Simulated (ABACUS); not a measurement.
## Tune calculation, with input and output: Ni (part 1 of 2)

- system: Ni (2 atoms in the cell)
- method: Kohn-Sham DFT of a periodic cell, PBE, PseudoDojo NC SR 0.5 PBE stringent, spin-polarised (ABACUS 3.10.1)

The structure derives from a Materials Project entry. It belongs to a series of runs on one base structure; here: ks_solver: dav.

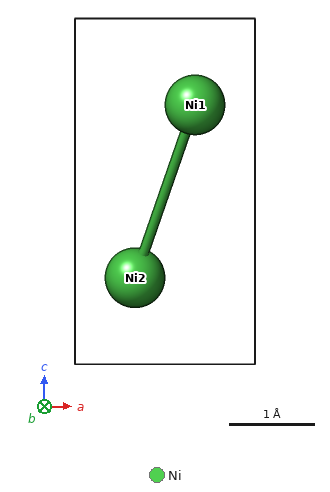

Figure 1. The structure (ball-and-stick view of the cell of the calculation, along the b axis; atoms are numbered from 1 in the order of the input). An atom can appear more than once, as a periodic image. Near neighbours in the periodic cell (some may lie outside the picture): Ni has 12 Ni at 2.45 to 2.48 Å.

**Results in brief**

| quantity | value |
| --- | --- |
| outcome | converged |
| space group (tolerance 0.01 Å) | P6₃/mmc (194) |
| electrons treated | 36 |
| free energy | −9208.2910 eV |
| Fermi energy | 19.172 eV |
| gap on the k-point mesh | none (metallic) |
| net moment of the cell | 1.34 μB |
| integrated absolute moment | 1.52 μB |
| pressure | 7.69 GPa |
| largest force (length of the vector) | under 0.001 eV/Å |
| hardware | 4 threads of Intel Xeon (Granite Rapids), 32 GiB of memory available, shared host |

**Remarks**

The cell is under a pressure of 7.7 GPa at this level, so it is not at its volume of zero pressure.

**Input**
```
INPUT_PARAMETERS
suffix              Ni
calculation         scf
basis_type          pw
pseudo_dir          ./
symmetry            1
dft_functional      pbe
ecutwfc             105
pseudo_rcut         7
nspin               2
nbands              23
ks_solver           dav
smearing_method     fd
smearing_sigma      0.00734986
scf_thr             1e-08
scf_nmax            60
mixing_type         broyden
mixing_beta         0.4
cal_force           1
cal_stress          1
kpar                4
```

**File STRU**
```
ATOMIC_SPECIES
Ni 58.6934 Ni.upf

LATTICE_CONSTANT
1.8897261246

LATTICE_VECTORS
2.4480228978 0.0000000000 0.0000000000
-1.2240114489 2.1200500186 0.0000000000
0.0000000000 0.0000000000 4.0728075700

ATOMIC_POSITIONS
Direct

Ni
0.0
2
0.6666666667 0.3333333333 0.7500000000 1 1 1 mag 1
0.3333333333 0.6666666667 0.2500000000 1 1 1 mag 1
```

**File KPT**
```
K_POINTS
0
Gamma
10 10 6 0 0 0
```

Launch command:
```bash
OMP_NUM_THREADS=1 mpirun -np 4 abacus > log
```

**The program's output**
```
ABACUS v3.10.1

               Atomic-orbital Based Ab-initio Computation at UStc

 ------------------------------------------------------------------------------------

 READING GENERAL INFORMATION
                           global_out_dir = OUT.Ni/
                           global_in_card = INPUT
                               pseudo_dir = ./
                              orbital_dir =
                                    DSIZE = 4
                                    GSIZE = 1

 READING UNITCELL INFORMATION
                                    ntype = 1
                  lattice constant (Bohr) = 1.88973
              lattice constant (Angstrom) = 1

 READING ATOM TYPE 1
                               atom label = Ni
                      L=0, number of zeta = 1
                      L=1, number of zeta = 1
                      L=2, number of zeta = 1
             number of atom for this type = 2
               magnetization of element 1 = 1

                        TOTAL ATOM NUMBER = 2
DIRECT COORDINATES
    atom                   x                   y                   z     mag                  vx                  vy                  vz
taud_Ni1            0.6666666667        0.3333333333        0.7500000000  1.0000        0.0000000000        0.0000000000        0.0000000000
taud_Ni2            0.3333333333        0.6666666667        0.2500000000  1.0000        0.0000000000        0.0000000000        0.0000000000

                          Volume (Bohr^3) = 142.644
                             Volume (A^3) = 21.1376

 Lattice vectors: (Cartesian coordinate: in unit of a_0)
             +2.44802                  +0                  +0
             -1.22401            +2.12005                  +0
                   +0                  +0            +4.07281
 Reciprocal vectors: (Cartesian coordinate: in unit of 2 pi/a_0)
            +0.408493           +0.235843                  -0
                   -0           +0.471687                  -0
                   +0                  -0           +0.245531
 The esolver type has been set to : ksdft_pw

                PAO radial cut off (Bohr) = 7

 Read in pseudopotential file is Ni.upf
                     pseudopotential type = NC
          exchange-correlation functional = PBE
                 nonlocal core correction = 1
                        valence electrons = 18
                                     lmax = 2
                           number of zeta = 4
                     number of projectors = 6
                           L of projector = 0
                           L of projector = 0
                           L of projector = 1
                           L of projector = 1
                           L of projector = 2
                           L of projector = 2
     initial pseudo atomic orbital number = 20
 The readin total magnetization is 2

 SETUP THE ELECTRONS NUMBER
            electron number of element Ni = 18
      total electron number of element Ni = 36
            AUTOSET number of electrons:  = 36
                           occupied bands = 18
                                   NBANDS = 23
                                   NLOCAL = 18

%%%%%%%%%%%%%%%%%%%%%%%%%%%%%%%%%%%%%%%%%%%%%%%%%%%%%%%%%%%%%%%%%%%%%%%%%%%%%%%%%%%%%%%%%%%%%%%%%%%%%%%%%%
 Warning: the number of valence electrons in pseudopotential > 10 for Ni: [Ar] 3d8 4s2
 Pseudopotentials with additional electrons can yield (more) accurate outcomes, but may be less efficient.
 If you're confident that your chosen pseudopotential is appropriate, you can safely ignore this warning.
%%%%%%%%%%%%%%%%%%%%%%%%%%%%%%%%%%%%%%%%%%%%%%%%%%%%%%%%%%%%%%%%%%%%%%%%%%%%%%%%%%%%%%%%%%%%%%%%%%%%%%%%%%

 SETUP THE PLANE WAVE BASIS
 energy cutoff for charge/potential (unit:Ry) = 420
            fft grid for charge/potential = [ 32, 32, 54 ]
                        fft grid division = [ 1, 1, 1 ]
        big fft grid for charge/potential = [ 32, 32, 54 ]
                                     nbxx = 55296
                                     nrxx = 55296

 SETUP PLANE WAVES FOR CHARGE/POTENTIAL
                    number of plane waves = 20667
                         number of sticks = 613

 PARALLEL PW FOR CHARGE/POTENTIAL
     PROC   COLUMNS(POT)             PW
        1            613          20667
 --------------- sum -------------------
        1            613          20667
                            number of |g| = 1042
                                  max |g| = 37.9009
                                  min |g| = 0

----------- Double Check Mixing Parameters Begin ------------
mixing_type: broyden
mixing_beta: 0.4
mixing_gg0: 1
mixing_gg0_min: 0.1
mixing_beta_mag: 1.6
mixing_gg0_mag: 0
mixing_ndim: 8
----------- Double Check Mixing Parameters End ------------

 LATTICE VECTORS: (CARTESIAN COORDINATE: IN UNIT OF A0)
             +2.44802                  +0                  +0
             -1.22401            +2.12005                  +0
                   +0                  +0            +4.07281
                       right hand lattice = 1
                                   NORM_A = 2.44802
                                   NORM_B = 2.44802
                                   NORM_C = 4.07281
                           ALPHA (DEGREE) = 90
                           BETA  (DEGREE) = 90
                           GAMMA (DEGREE) = 120

 The lattice vectors have been changed (STRU_SIMPLE.cif)

(for optimal symmetric configuration:)
                             BRAVAIS TYPE = 4
                     BRAVAIS LATTICE NAME = 04. Hexagonal cell
                                    ibrav = 4
                                    IBRAV = 4
                                  BRAVAIS = HEXAGONAL CELL
                       LATTICE CONSTANT A = 2.44802
                                C/A RATIO = 1.66371
Original cell was already a primitive cell.
                        ROTATION MATRICES = 24
              PURE POINT GROUP OPERATIONS = 12
                   SPACE GROUP OPERATIONS = 24
                                       C2 = 3
                                       C3 = 2
                                       C4 = 0
                                       C6 = 0
                                       S1 = 3
                                       S3 = 0
                                       S4 = 0
                                       S6 = 2
                              POINT GROUP = D_3d
                                       C2 = 7
                                       C3 = 2
                                       C4 = 0
                                       C6 = 2
                                       S1 = 7
                                       S3 = 2
                                       S4 = 0
                                       S6 = 2
               POINT GROUP IN SPACE GROUP = D_6h

 SETUP K-POINTS
                                    nspin = 2
                   Input type of k points = Monkhorst-Pack(Gamma)
                                   nkstot = 600
                       right hand lattice = 1
(for reciprocal lattice: )
                             BRAVAIS TYPE = 4
                     BRAVAIS LATTICE NAME = 04. Hexagonal cell
                                    ibrav = 4
                       right hand lattice = 1
(for k-lattice: )
                             BRAVAIS TYPE = 4
                     BRAVAIS LATTICE NAME = 04. Hexagonal cell
                                    ibrav = 4
                       right hand lattice = 1
                        ROTATION MATRICES = 24
                               nkstot_ibz = 56
K-POINTS REDUCTION ACCORDING TO SYMMETRY
     IBZ    DIRECT_X    DIRECT_Y    DIRECT_Z  WEIGHT  ibz2bz
       1  0.00000000  0.00000000  0.00000000  0.0017       0
       2 -0.10000000  0.10000000  0.00000000  0.0100       1
       3 -0.20000000  0.20000000  0.00000000  0.0100       2
       4 -0.30000000  0.30000000  0.00000000  0.0100       3
       5 -0.40000000  0.40000000  0.00000000  0.0100       4
       6  0.50000000  0.50000000  0.00000000  0.0050       5
       7 -0.10000000  0.20000000  0.00000000  0.0100      11
       8 -0.20000000  0.30000000  0.00000000  0.0200      12
       9 -0.30000000  0.40000000  0.00000000  0.0200      13
      10  0.50000000  0.40000000  0.00000000  0.0200      14
      11 -0.20000000  0.40000000  0.00000000  0.0100      22
      12  0.50000000  0.30000000  0.00000000  0.0200      23
      13  0.40000000  0.40000000  0.00000000  0.0100      24
      14  0.40000000  0.30000000  0.00000000  0.0100      33
      15  0.00000000  0.00000000  0.16666667  0.0033     100
      16 -0.10000000  0.10000000  0.16666667  0.0200     101
      17 -0.20000000  0.20000000  0.16666667  0.0200     102
      18 -0.30000000  0.30000000  0.16666667  0.0200     103
      19 -0.40000000  0.40000000  0.16666667  0.0200     104
      20  0.50000000  0.50000000  0.16666667  0.0100     105
      21 -0.10000000  0.20000000  0.16666667  0.0200     111
      22 -0.20000000  0.30000000  0.16666667  0.0400     112
      23 -0.30000000  0.40000000  0.16666667  0.0400     113
      24  0.50000000  0.40000000  0.16666667  0.0400     114
      25 -0.20000000  0.40000000  0.16666667  0.0200     122
      26  0.50000000  0.30000000  0.16666667  0.0400     123
      27  0.40000000  0.40000000  0.16666667  0.0200     124
      28  0.40000000  0.30000000  0.16666667  0.0200     133
      29  0.00000000  0.00000000  0.33333333  0.0033     200
      30 -0.10000000  0.10000000  0.33333333  0.0200     201
[... 26 further k points ...]

                               nkstot now = 56
[... K-POINTS DIRECT COORDINATES: 56 rows ...]

           k-point number in this process = 14
       minimum distributed K point number = 14
[... stars of the k points ...]
                             nks(nspin=2) = 28
                          nkstot(nspin=2) = 112

[... K-POINTS CARTESIAN COORDINATES: 28 rows ...]

[... K-POINTS DIRECT COORDINATES: 28 rows ...]

 SETUP PLANE WAVES FOR WAVE FUNCTIONS
     energy cutoff for wavefunc (unit:Ry) = 105
              fft grid for wave functions = [ 32, 32, 54 ]
                    number of plane waves = 3791
                         number of sticks = 199

 PARALLEL PW FOR WAVE FUNCTIONS
     PROC   COLUMNS(POT)             PW
        1            199           3791
 --------------- sum -------------------
        1            199           3791

 SETUP NONLOCAL PSEUDOPOTENTIALS IN PLANE WAVE BASIS
 Ni non-local projectors:
 projector 1 L=0
 projector 2 L=0
 projector 3 L=1
 projector 4 L=1
 projector 5 L=2
 projector 6 L=2
      TOTAL NUMBER OF NONLOCAL PROJECTORS = 36

 Init Non-Local PseudoPotential table :
 Init Non-Local-Pseudopotential done.

                                     npwx = 2617

 Make real space PAO into reciprocal space.
       max mesh points in Pseudopotential = 701
     dq(describe PAO in reciprocal space) = 0.01
                                    max q = 1234

 number of pseudo atomic orbitals for Ni is 4
WARNING: norm of atomic wavefunction # 3 of atomic type Ni is 0.999992, renormalized
WARNING: norm of atomic wavefunction # 4 of atomic type Ni is 0.997662, renormalized

 -------------------------------------------
 SELF-CONSISTENT
 -------------------------------------------
                                 init_chg = atomic

 PW ALGORITHM --------------- ION=   1  ELEC=   1--------------------------------
 Notice: Threshold on eigenvalues was too large.
 hsover_error=0.36 > DRHO=0.00955971
 Origin diag ethr = 0.01
 New diag ethr = 2.65547e-05
          total magnetism (Bohr mag/cell) = 1.39799
       absolute magnetism (Bohr mag/cell) = 1.47719
                        nelec for spin up = 18.699
                      nelec for spin down = 17.301

 Density error is 0.00949139586212
                          Error Threshold = 2.65547431753e-05
----------------------------------------------------------
     Energy           Rydberg                 eV
----------------------------------------------------------
 E_KohnSham     -676.7947156692      -9208.2645093904
 E_Harris       -676.3553347879      -9202.2864258125
 E_Fermi        1.4071316020         19.1450076227
----------------------------------------------------------

 PW ALGORITHM --------------- ION=   1  ELEC=   2--------------------------------
          total magnetism (Bohr mag/cell) = 1.2991959436
       absolute magnetism (Bohr mag/cell) = 1.50643374739
                        nelec for spin up = 18.6495979718
                      nelec for spin down = 17.3504020282

 Density error is 0.00258374813134
                          Error Threshold = 2.63649885059e-05
----------------------------------------------------------
     Energy           Rydberg                 eV
----------------------------------------------------------
 E_KohnSham     -676.7966256992      -9208.2904966827
 E_Harris       -676.8402503170      -9208.8840400569
 E_Fermi        1.4059338823         19.1287118101
----------------------------------------------------------

 PW ALGORITHM --------------- ION=   1  ELEC=   3--------------------------------
          total magnetism (Bohr mag/cell) = 1.33613975593
       absolute magnetism (Bohr mag/cell) = 1.51891240157
                        nelec for spin up = 18.668069878
                      nelec for spin down = 17.331930122

 Density error is 0.000352090500612
                          Error Threshold = 7.17707814262e-06
```
